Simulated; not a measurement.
CdS: several calculations on one system

## 1. A change

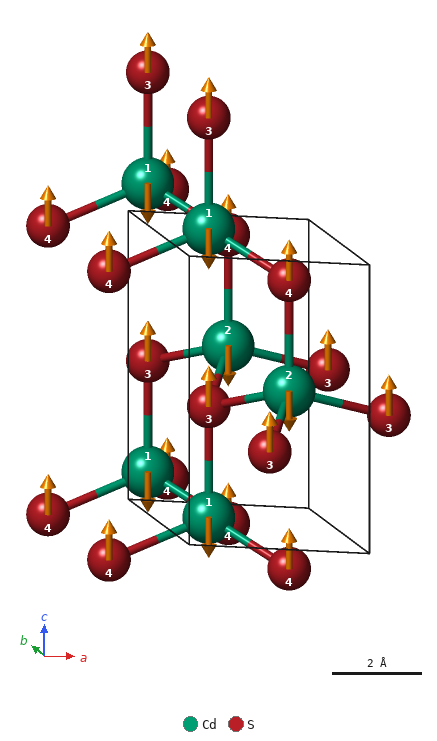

A symmetric starting cell of CdS. The orange arrows show how the atoms are displaced (without the part that the change of the cell carries along), magnified 30 times. Besides, the cell is strained by +5.7 % along c and +2.7 % across it (volume +11.6 %). A ball-and-stick model of the cell of the calculation, repeated 1 × 2 × 1 with one cell outlined, seen slightly off an axis.

These are results of an electronic-structure code, DFT PBE, scalar-relativistic, plane waves, PAW, not measurements. (plane-wave cutoff 420 eV; k-point mesh 9 × 9 × 4; occupations gaussian; smearing width 0.02 eV; no spin polarisation)

### How are the atoms displaced, and what does the calculation give?

Atoms are displaced by 0.03 Å relative to the cell: Cd1 0.03 Å along −c, S3 0.03 Å along +c. No relaxation follows. The starting cell wasn't computed here and needn't be at equilibrium, so pressure and forces aren't due to the change alone. Near-neighbour distances before and after: Cd–S 2.598 → 2.810 Å, Cd–S 2.510 → 2.566 Å. The space group stays P6_3mc (No. 186). The pressure is −2.5 GPa (not all of it need come from the change, since the unchanged cell can be under pressure at this level too). The principal stresses (compression positive) are −4.5 GPa along c and −1.5 GPa across it. The largest forces, 0.33 eV/Å, act on Cd1, Cd2, S3 and S4; on S3 it points along −c. The forces point straight back along the displacements (cosine −1.00).

## 2. A change

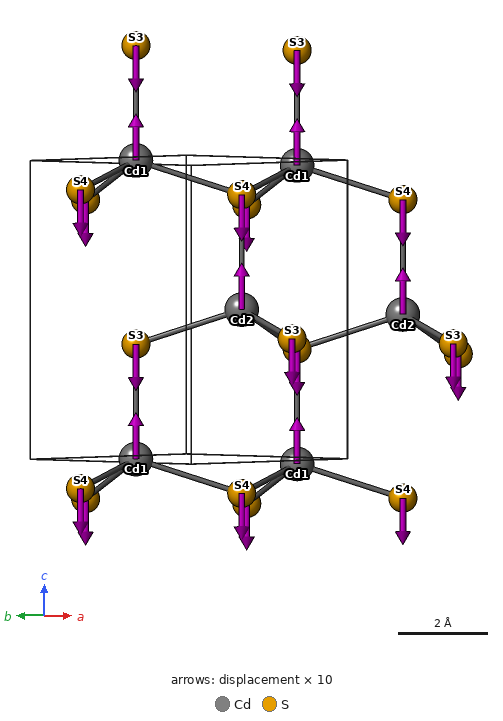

A symmetric starting cell of CdS. The purple arrows show how the atoms are displaced (without the part that the change of the cell carries along), magnified 10 times. Besides, the cell is strained by +6.9 % along c and +0.9 % across it (volume +9.0 %). A ball-and-stick model of the cell of the calculation, repeated 2 × 1 × 1 with one cell outlined, seen from a free direction.

Computed with an electronic-structure code, DFT PBE, scalar-relativistic, plane waves, PAW. Settings: plane-wave cutoff 420 eV; k-point mesh 9 × 9 × 4; occupations gaussian; smearing width 0.02 eV; no spin polarisation.

Q: Describe the displacements and the computed response.

A: Atoms are displaced by 0.11 Å relative to the cell: Cd2 0.11 Å along +c, S4 0.11 Å along −c. No relaxation follows. The starting cell wasn't computed here and needn't be at equilibrium, so pressure and forces aren't due to the change alone. Among the bonded contacts that change: Cd–S 2.510 → 2.626 Å, Cd–S 2.598 → 2.565 Å. The space group stays P6_3mc (No. 186). The pressure is −2.3 GPa (not all of it need come from the change, since the unchanged cell can be under pressure at this level too). The principal stresses (compression positive) are −3.5 GPa along c and −1.8 GPa across it. The largest forces, 0.3 eV/Å, act on Cd1, Cd2, S3 and S4; on Cd1 it points along −c. The forces point straight back along the displacements (cosine −1.00).

## 3. Distortion

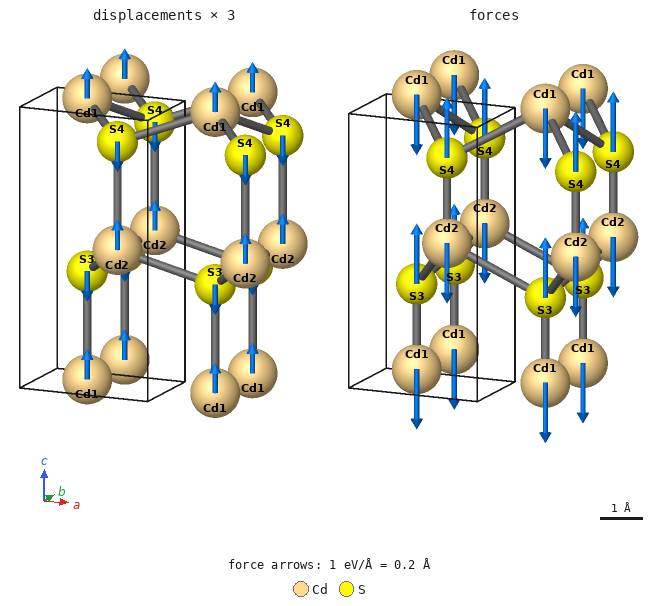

Left: a symmetric starting cell of CdS, with blue arrows for the displacements applied to it (without the part that the change of the cell carries along). Right: the displaced structure with the computed forces. Besides, the cell is strained by −2.4 % along c and +0.6 % across it (volume −1.2 %). The picture is a ball-and-stick view of the cell of the calculation, repeated 2 × 2 × 1 with one cell outlined, seen slightly off an axis.

Method: DFT PBE, scalar-relativistic, plane waves, PAW. Settings: plane-wave cutoff 420 eV; k-point mesh 9 × 9 × 4; occupations gaussian; smearing width 0.02 eV; no spin polarisation.

Q: Where do the forces point?

A: Atoms are displaced by 0.24 Å relative to the cell: Cd2 0.24 Å along +c, S3 0.24 Å along −c. No relaxation follows. The starting cell wasn't computed here and needn't be at equilibrium, so pressure and forces aren't due to the change alone. The pressure is 13.9 GPa (not all of it need come from the change, since the unchanged cell can be under pressure at this level too). The principal stresses (compression positive) are 45.8 GPa along c and −2.0 GPa across it. The largest forces, 7.3 eV/Å, act on Cd1, Cd2, S3 and S4; on S4 it points along +c. The forces point straight back along the displacements (cosine −1.00). Near-neighbour distances before and after: Cd–S 2.598 → 2.048 Å, Cd–S 2.510 → 2.705 Å. The space group stays P6_3mc (No. 186).

## 4. Distortion

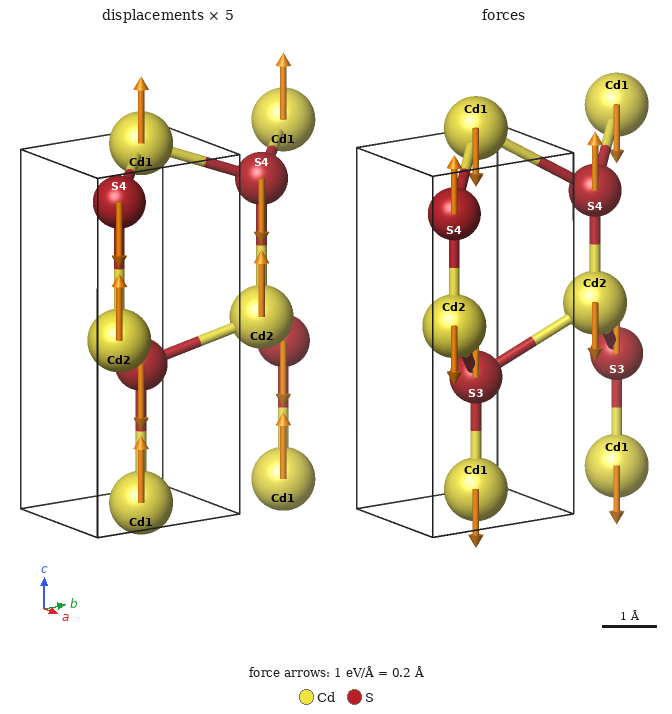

Left: a symmetric starting cell of CdS, with orange arrows for the displacements applied to it (without the part that the change of the cell carries along). Right: the displaced structure with the computed forces. Besides, the cell is strained by +0.5 % along c and −1.0 % across it (volume −1.5 %). A ball-and-stick model of the cell of the calculation, repeated 1 × 2 × 1 with one cell outlined, seen slightly off an axis.

Level of theory: DFT PBE, scalar-relativistic, plane waves, PAW. Set-up: plane-wave cutoff 420 eV; k-point mesh 9 × 9 × 4; occupations gaussian; smearing width 0.02 eV; no spin polarisation.

Q: How do the forces relate to the distortion?

A: Atoms are displaced by 0.25 Å relative to the cell: Cd2 0.25 Å along +c, S4 0.25 Å along −c. No relaxation follows. The starting cell wasn't computed here and needn't be at equilibrium, so pressure and forces aren't due to the change alone. The pressure is 10.4 GPa (not all of it need come from the change, since the unchanged cell can be under pressure at this level too). The principal stresses (compression positive) are 33.5 GPa along c and −1.2 GPa across it. The largest forces, 5.5 eV/Å, act on Cd1, Cd2, S3 and S4; on S3 it points along +c. The forces point straight back along the displacements (cosine −1.00). Near-neighbour distances before and after: Cd–S 2.598 → 2.109 Å, Cd–S 2.510 → 2.689 Å. The space group stays P6_3mc (No. 186).

Timing: 4 timed runs behind this (PBE single point; inputs of 4 atoms) needed 9 to 12 s of wall time each, on one thread (processor not recorded). Launch command: `dft run input.yaml --threads 1 --pin off --max-ram 1331MiB --backend cpu --events-out ev --progress --plain --runs-dir out`. The program was a development build.
